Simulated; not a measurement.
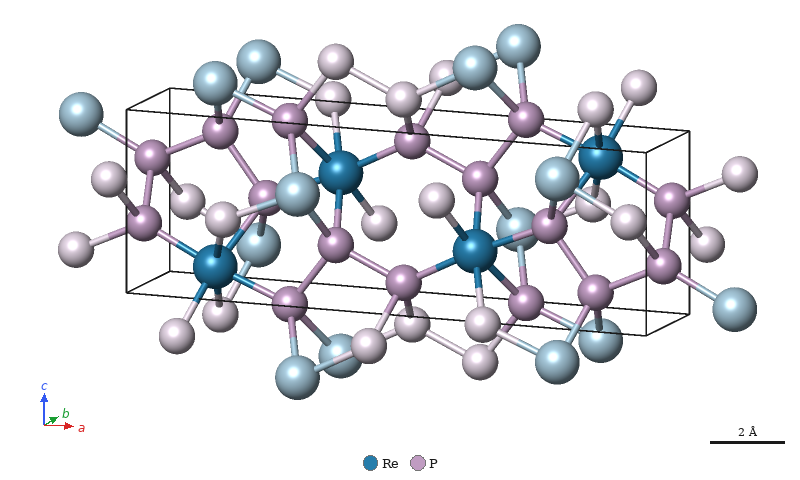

Structure drawing (ball-and-stick), viewed slightly off an axis. The conventional unit cell is drawn as a box. Periodic images bonded to atoms of the box are shown as well, in fainter colours.

The box has a = 15.37 Å, b = 3.15 Å, c = 5.12 Å, α = 90.00°, β = 90.00°, γ = 90.00°.

The composition is ReP3.

Question: Determine the space group.

Answer: Pnma (No. 62), with Re on 4c, P on 4c, P on 4c and P on 4c.

Question: What does the coordination shell of Re look like?

Answer: Each Re has six P in a distorted octahedral arrangement at about 2.4 to 2.5 Å. Some metal-metal contacts may not be counted.

Question: How do the bonded atoms link up through the crystal?

Answer: The bonds build a three-dimensional framework.

The cell started as a structure listed in the Materials Project. Earlier steps of the study may have refined or changed the cell and positions. It went into a calculation with the program.

Timing: the PBE single point behind this (16 atoms in its input) needed 25 s of wall time on one thread of Arm Neoverse V2, with a peak memory of 0.65 GiB. The host was shared with other jobs. The program was a development build.
